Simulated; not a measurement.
System: AlGaN₂, space group P-4m2 (No. 115).

The given structure:
```xyz
8
Lattice="-3.1409 0.0000 0.0000 0.0000 -3.1409 0.0000 0.0000 0.0000 8.8477" Properties=species:S:1:pos:R:3 pbc="T T T"
Al   -1.5704   -1.5704    7.2148
Al   -1.5704   -1.5704    2.7910
Ga    0.0000    0.0000    5.0029
Ga    0.0000    0.0000    0.5791
N    -1.5704    0.0000    8.2689
N    -1.5704    0.0000    3.8450
N     0.0000   -1.5704    6.1608
N     0.0000   -1.5704    1.7370
```

How it was computed, with an electronic-structure code: rigid slide of a crystal across a plane by tilting cell vector c, one fault a cell, unrelaxed, by plane-wave density functional theory with PAW datasets, free energies less that of the undisturbed cell; scalar-relativistic. Level: LDA, no spin polarisation.

wave cutoff 420 eV; k mesh 7×7×3; occupations Gaussian; smearing width 0.05 eV; k shift (0, 0, 0) (mesh steps); start as given; height of the cut 0 (fraction of cell vector c); slip vector (1, -1) (multiples of cell vectors a and b).

The points at slip 0.5833, 0.6667, 0.75, 0.8333 and 0.9167 follow from computed ones by symmetry.

Describe the result: the fault energy, shear traction and gap on the k mesh against slip. The slip takes the values 0.0000, 0.0833, 0.1667, 0.2500, 0.3333, 0.4167, 0.5000, 0.5833, 0.6667, 0.7500, 0.8333, 0.9167.

The highest fault energy among the points, a lower bound to the barrier to rigid slip along this vector, is 6680 mJ/m² at slip 0.5; no local minimum, hence no metastable fault, shows among the points. The shear traction goes from 0 GPa at slip 0.0000 to −42 GPa at 0.9167, not monotonically, with a high of 59 GPa at 0.1667 and a low of −59 GPa at 0.8333. The gap on the k mesh is zero at slip 0.5000 and open elsewhere, at most 2.856 eV at 0.0000. The spacing at cut is 1.16 Å.

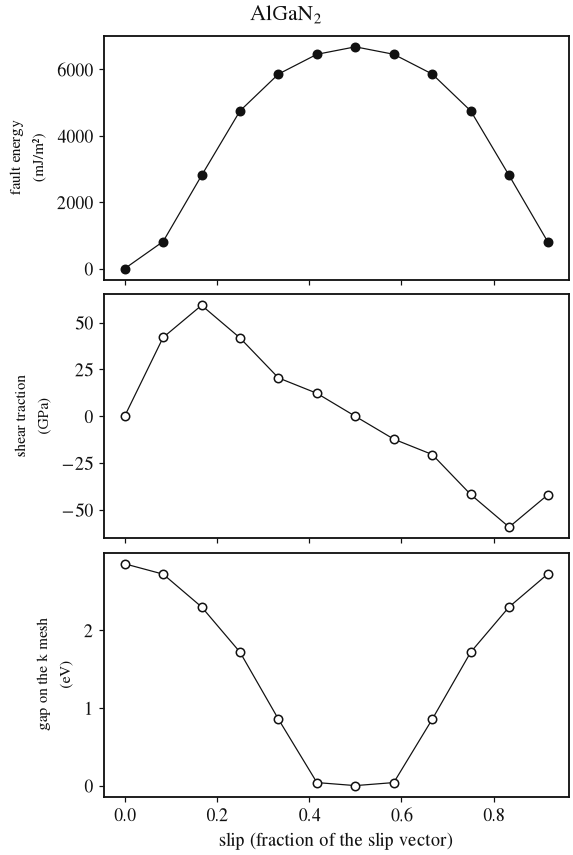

Caveats: gap closes along the scan on a mesh chosen for the insulator; odd k mesh can miss points on the zone edge; reference crystal is not relaxed.

Timing: 7 of the runs behind this (LDA single point; inputs of 8 atoms) needed 1.8 to 6.3 s of wall time each (median 5.2 s), on 2 threads of Intel Xeon 6975P-C (Granite Rapids). Launch command: `dft run input.yaml --threads 2 --pin off --max-ram 5120MiB --backend cpu --events-out ev --progress --plain --runs-dir out`. The hosts were shared with other jobs. The program was a development build.
